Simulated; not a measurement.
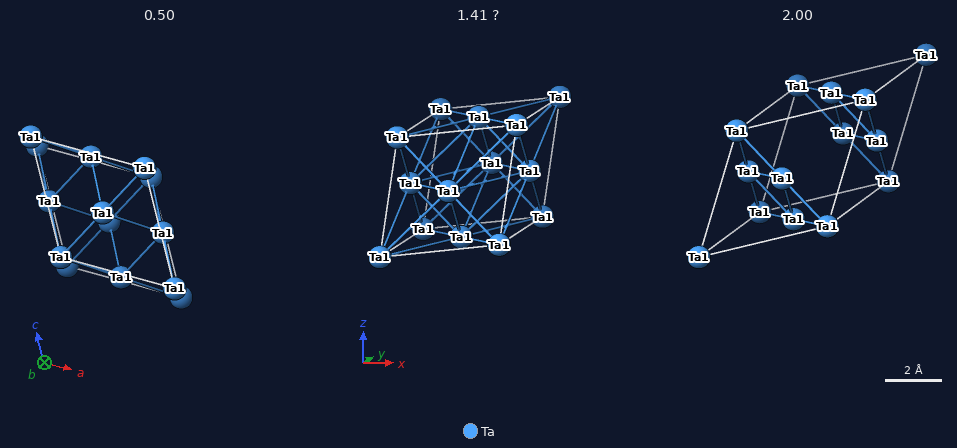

Energy scan for crystalline Ta (Fm-3m), in which the ratio of the cell's length along [111] to its lengths across, counted as 1 for the reference, is changed at fixed volume (a trigonal path), with the atoms kept at their fractional coordinates. x, y and z are the Cartesian axes of the input. Style: ball-and-stick. Shown: the conventional cell (4 times the calculation's cell), slightly off an axis. Lengths and directions refer to the drawn axes.

Method: DFT PBEsol, scalar-relativistic, plane waves, PAW. Set-up: plane-wave cutoff 420 eV; k-point mesh 22 × 22 × 22; occupations gaussian; smearing width 0.15 eV; no spin polarisation. Energies (free energies at the smearing named) are counted from the cell as listed in its source, which wasn't relaxed.

```
axial ratio over its reference value  E − E(ref) (meV/atom)
                                0.50                    914
                                0.60                    666
                                0.71                    279
                                0.85                     66
                                0.93                     21
                                1.00                      0
                                1.08                     13
                                1.20                    102
                                1.41                      ?
                                1.70                   1811
                                2.00                   3416
```

### Fill in the missing row.

A straight line between the two neighbours gives 820 meV/atom. A cubic through the four nearest rows (1.08, 1.20, 1.70, 2.00) gives, with Lagrange weights, (−0.5249)(13) + (1.1763)(102) + (0.4396)(1811) + (−0.0910)(3416) = 598 meV/atom. The calculation gives 610 meV/atom, so the cubic is 12 meV/atom too low and the straight line 210 meV/atom too high, as the curve bends upwards here.

The whole profile:

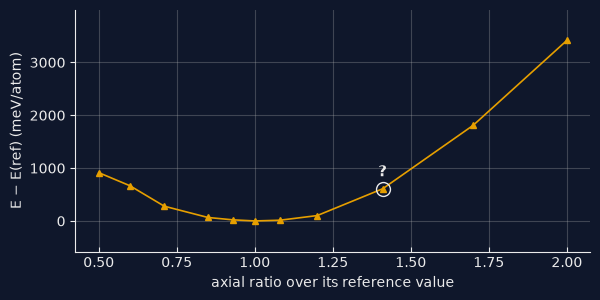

Time and hardware: 11 of the runs behind this (PBEsol single point) needed 4.2 to 18 s of wall time each (median 12 s), on one thread of Arm Neoverse V1. Launch command: `dft run input.yaml --threads 1 --pin off --max-ram 2560MiB --backend cpu --events-out ev --progress --plain --runs-dir out`. The hosts were shared, and the program was a development build.
